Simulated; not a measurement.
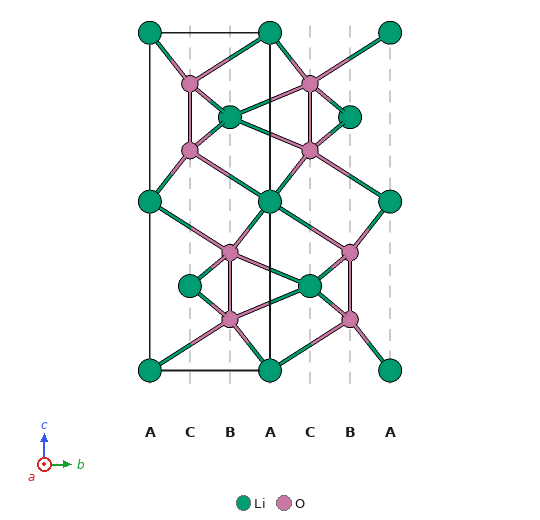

The picture looks along a close-packed row of the hexagonal mesh; c points upwards. The dashed lines mark the three columns A (0, 0), B (1/3, 2/3) and C (2/3, 1/3). The sequence starts with the first layer at or above the cell's origin.

System LiO; source of the atomic positions: a calculation's input that goes back to an entry of the Crystallography Open Database (an earlier step may have relaxed or displaced it).

List the layers of one repeat.

Answer. Li(A) – O(B) – Li(C) – O(B) – Li(A) – O(C) – Li(B) – O(C) (eight layers in 7.65 Å).

How are the O layers alone stacked?

Answer. O layers alone: BBCC, a sequence in which some neighbouring layers lie directly above each other.

Which positions between or in the O layers do the other atoms fill?

Answer. Li: two trigonal-prismatic sites and two octahedral sites (per hexagonal cell).

Heights of the layers:

```
layer  atoms (column)  height (Å)  to next (Å)
    1           Li(A)        0.00         1.16
    2            O(B)        1.16         0.76
    3           Li(C)        1.91         0.76
    4            O(B)        2.67         1.16
    5           Li(A)        3.83         1.16
    6            O(C)        4.98         0.76
    7           Li(B)        5.74         0.76
    8            O(C)        6.49         1.16
```

Timing: the PBE single point behind this (16 atoms in its input) needed 0.77 s (wall time) on 4 threads of Intel Xeon 6975P-C (Granite Rapids). Command: `dft run input.yaml --threads 4 --pin off --max-ram 5120MiB --backend cpu --events-out ev --progress --plain --runs-dir out`. The host was shared, and the program was a development build.
